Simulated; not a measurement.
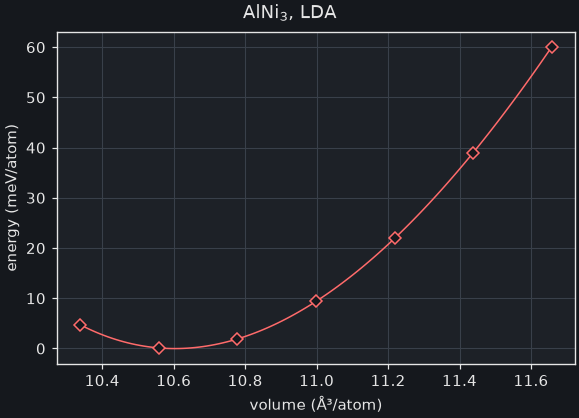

The plot gives the computed energy against volume for AlNi₃, space group Fm-3m (No. 225).

Cell as given: a = 3.962 Å, b = 3.962 Å, c = 3.962 Å, α = 60.00°, β = 60.00°, γ = 60.00°; 4 atoms.

How it was computed, with an electronic-structure code: plane-wave DFT, collinear spins; energies at scaled volumes of the given cell, shape and fractions fixed, counted from the fit's minimum, third-order Birch-Murnaghan fit. Level: LDA, collinear spin.

k mesh 8×8×8; occupations Fermi–Dirac; smearing width 0.05 eV; potentials built-in PAW; wave cutoff 420 eV; density cutoff 1680 eV.

This calculation gives: equilibrium volume 10.60 Å³/atom and bulk modulus 219 GPa.

Now the level changes from LDA to r2SCAN. The second calculation uses wave cutoff 500.0 eV. Predict the effect.

The equilibrium volume rises from 10.60 to 11.00 Å³/atom (+3.8 %) and the bulk modulus falls from 219 to 201 GPa (−8.2 %).

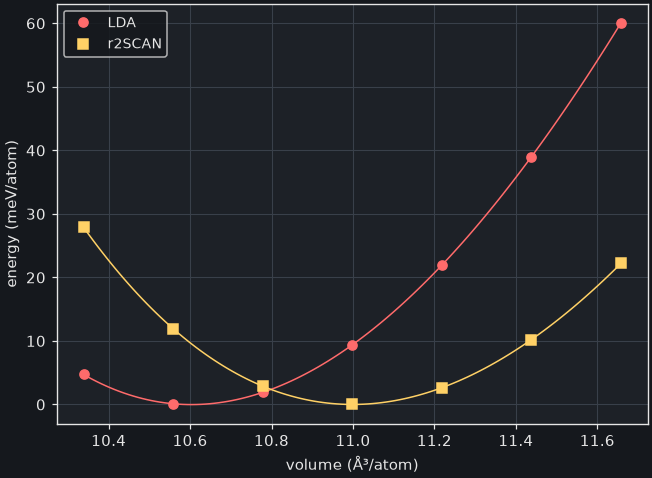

The two results together.

For r2SCAN, limits of the calculation: state may lie high.

V0 and the bulk modulus come from third-order Birch–Murnaghan fits.

Wall times with 4 atoms in the input: LDA single point (7 runs), 4.3 to 5.5 s each; r2SCAN single point (7 runs), 15 to 37 s each; LDA equation of state, 34 s; r2SCAN equation of state, 2.4 min. They ran on 2 threads of Arm Neoverse V2. This isn't a like-for-like benchmark. The hosts were shared, and the program was a development build.
